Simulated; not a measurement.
## A point defect in InSe: an electron-density study

Supercell: a = 8.09 Å, b = 8.09 Å, c = 18.05 Å, α = 90.00°, β = 90.00°, γ = 120.00°.

Computed with DFT PBE, scalar-relativistic, plane waves, PAW.

Core electrons are frozen (PAW), so the maps are meaningful between the atoms, not at the nuclei.

Part 1: The defect

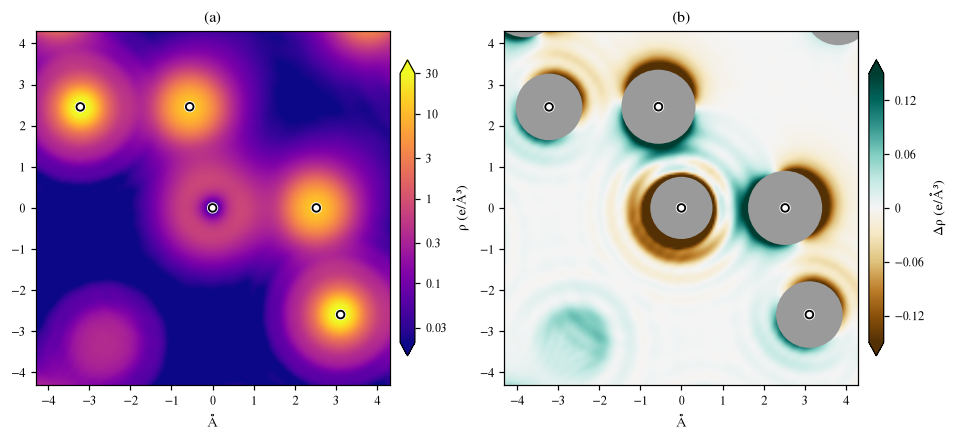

A point defect in InSe, in a 32-site supercell (relaxed): (a) valence pseudo-density and (b) its difference from the perfect crystal, on a plane through the defect site (centre) and two of its neighbours; periodic copies of the defect may show near the edges. Circles mark nuclei; grey discs cover the cores in (b).

Host space group P-6m2; k mesh 3×3×1, Gaussian smearing of 0.05 eV; spin-polarised. The host cell comes from a database of computed structures, not from a measurement. Periodic copies of the defect are only 8.1 Å apart, so its states may overlap. The defect started at one place with small seeded moments; other sites and spin states weren't tried.

Q: Which defect is it: a selenium vacancy, P on a selenium site or an indium vacancy?

A: P on a selenium site: the site holds an atom whose density differs from that of its host twins. Counted by group (filled d shells left out), the cell holds 1 valence electron fewer than the perfect one.

Part 2: Spin

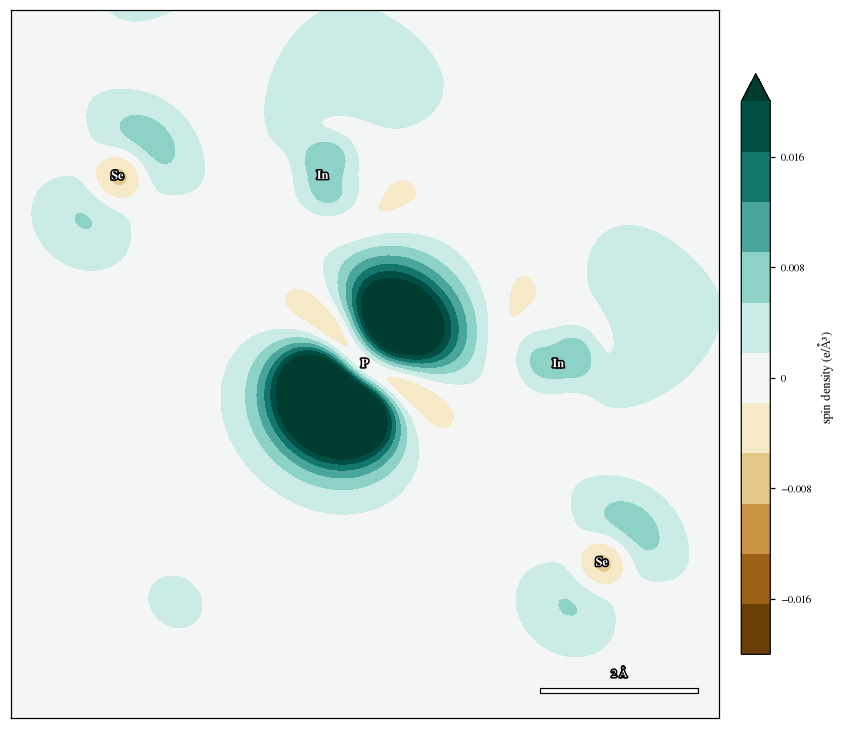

P on a selenium site in InSe (32-site supercell, relaxed). Spin density (up less down): a map on a plane through the defect site (centre) and two of its neighbours; periodic copies of the defect may show near the edges.

Q: How large is the moment, and where does it sit?

A: The supercell carries 1.0 μB.
- The unpaired spin is partly localised: about 55 % of it stands above the even share that like atoms far from the site hold, and about 40 % lies on the four atoms within 2.6 Å of the site, out of 32. The largest shares are on the P atom at the site (35 %), one Se atom 5.2 Å from the site (10 %) and three Se atoms 6.6 Å from the site (15 % together).
- Shares are sums over atomic cells sized by the Bader volumes, so neighbours' cells catch the tails of the central atom's orbitals, and their own moments can be near zero or opposite.

Part 3: States near the Fermi level

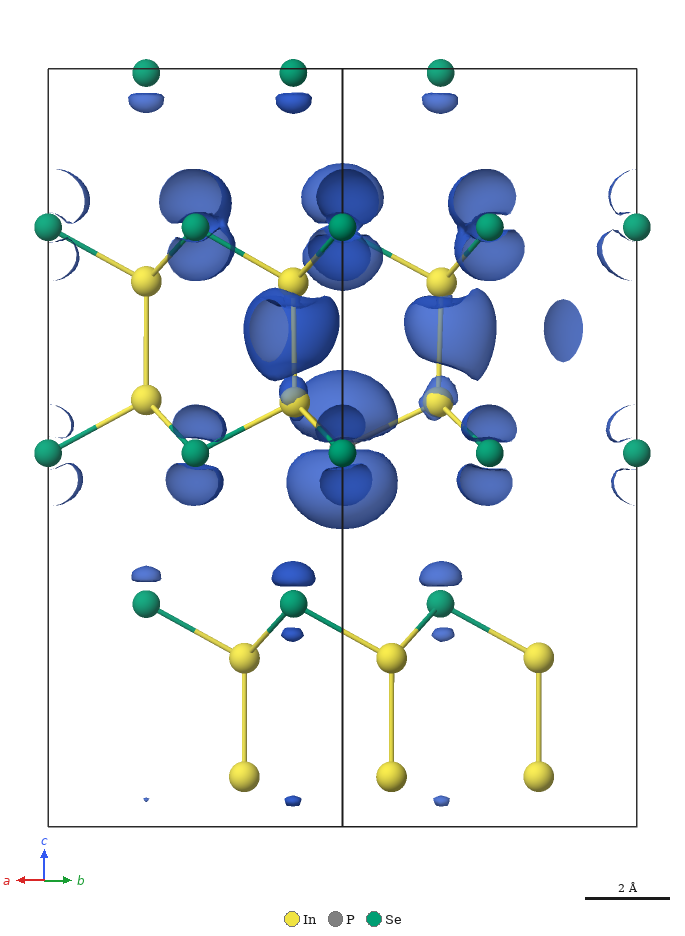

*P on a selenium site in InSe (32-site supercell, relaxed). Density of the Kohn–Sham states between −0.25 and +0.25 eV from the Fermi level, scaled to one electron: blue surface at 0.004 1/Å³, in the supercell (defect at the centre) seen along [110].*

Q: Is this a localised defect state, and where does it sit?

A: The summed density of these states is partly localised: about 45 % of it stands above the even share that like atoms far from the site hold, and about 35 % lies on the four atoms within 2.6 Å of the site, out of 32. The largest shares are on the P atom at the site (25 %), one Se atom 5.2 Å from the site (10 %) and three Se atoms 6.6 Å from the site (15 % together).
Shares are sums over atomic cells sized by the Bader volumes.
Projected on a minimal set of atomic orbitals, a measure other than the cells, its character is Se 4p (45 %), P 3p (25 %) and In 5p (15 %).
The window holds 2.0 one-electron states a cell.
The perfect supercell's gap on this k mesh is 0.7 eV (semilocal functionals narrow gaps, and a coarse mesh can miss the band edges).

Part 4: Changing the charge

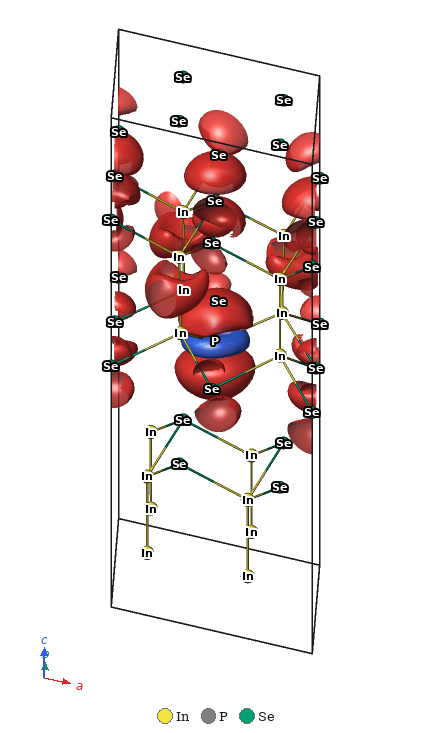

P on a selenium site in InSe (32-site supercell, charge −1 at the neutral defect's positions). Change of density from the neutral defect, for each electron added, positive where density is gained: red surfaces at +0.004 and blue ones at −0.004 1/Å³, in the supercell (defect at the centre) seen at an oblique angle (the regions close to the nuclei are left out). Cores are masked to 0.9 Å (In), 0.8 Å (P) and 0.8 Å (Se).

Host space group P-6m2; k mesh 3×3×1, Gaussian smearing of 0.05 eV; spin-polarised; the charge is compensated by a uniform background, with no correction for the cell's size. The host cell comes from a database of computed structures, not from a measurement. Periodic copies of the defect are only 8.1 Å apart, so its states may overlap. The defect started at one place with small seeded moments; other sites and spin states weren't tried.

Q: Where does the charge come from or go?

A: The map is the change of the whole density, so it holds the host's screening as well as the carrier: about 20 % of it stands above the even share that like atoms far from the site hold, and about 20 % lies on the four atoms within 2.6 Å of the site, out of 32. The largest shares are on the P atom at the site (15 %), one Se atom 5.2 Å from the site (under 10 %) and three Se atoms 6.6 Å from the site (20 % together).
- Shares are sums over atomic cells sized by the Bader volumes.
- The moment goes from 1.0 to 0.0 μB.
- The moment changes by about one μB, so the electron added is of one spin; this alone doesn't say whether it belongs to the defect or to a host band.

Run times: 5 timed runs behind this (inputs of 32 atoms) needed 27 s to 7.9 min of wall time each (median 5.2 min), on 4 threads of Arm Neoverse V2. Launch command: `dft run input.yaml --threads 4 --pin off --max-ram 10240MiB --backend cpu --events-out ev --progress --plain --runs-dir out`. The machines were shared, so the times are rough. The program was a development build.
